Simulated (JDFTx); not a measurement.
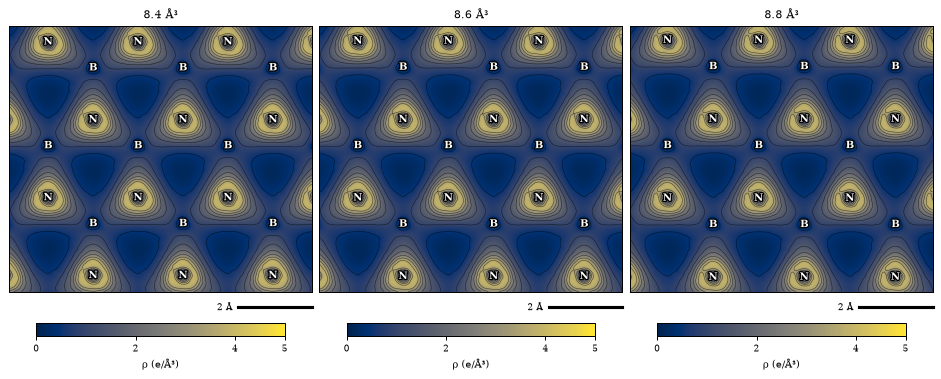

BN. The valence charge density (pseudo) of cells scaled evenly to different volumes (given per atom above each panel), on the (001) plane of each (indices in the axes of the cell below), at one length scale and on one colour scale.

The calculation used JDFTx 1.7.0 (patched build), Kohn-Sham DFT of a periodic cell, PBEsol, PseudoDojo-SR-PBEsol-0.4.1-standard.

The largest cell:

```
N B
1.0
     2.51479    0.00000    0.00000
    -1.25739    2.17787    0.00000
     0.00000    0.00000    6.67965
N B
2 2
Direct
  0.66667 0.33333 0.25000
  0.33333 0.66667 0.75000
  0.66667 0.33333 0.75000
  0.33333 0.66667 0.25000
```

| volume (Å³/atom) | B–N contact in the plane (Å) | ρ at its midpoint (e/Å³) | pressure (GPa) | gap on the mesh (eV) | 
| --- | --- | --- | --- | --- |
| 8.43 | 1.413 | 1.895 | 19.9 | 4.27 | 
| 8.61 | 1.423 | 1.872 | 13.6 | 4.25 | 
| 8.79 | 1.433 | 1.835 | 7.8 | 4.23 | 
| 8.97 | 1.442 | ? | ? | ? | 
| 9.15 | 1.452 | 1.746 | −2.2 | 4.19 | 

> What values belong in the row with question marks?

Over the known rows ln ρ falls by 2.14 per Å of B–N distance (a least-squares line), which gives 1.790 e/Å³ at 1.442 Å; the calculation gives 1.781 e/Å³. For the pressure, a straight line in volume between the neighbouring rows gives 2.8 GPa; the calculation gives 2.6. For the gap on the mesh, a straight line in volume between the neighbouring rows gives 4.21 eV; the calculation gives 4.21.

Time and hardware: 5 timed runs behind this (PBEsol equation of state; inputs of 4 atoms) took 99 s to 1.8 min of wall time each (median 1.8 min), on one thread of Arm Neoverse V2. Launch command: `jdftx -c 1 -i BN.in -o BN.out`. The hosts were shared with other jobs.
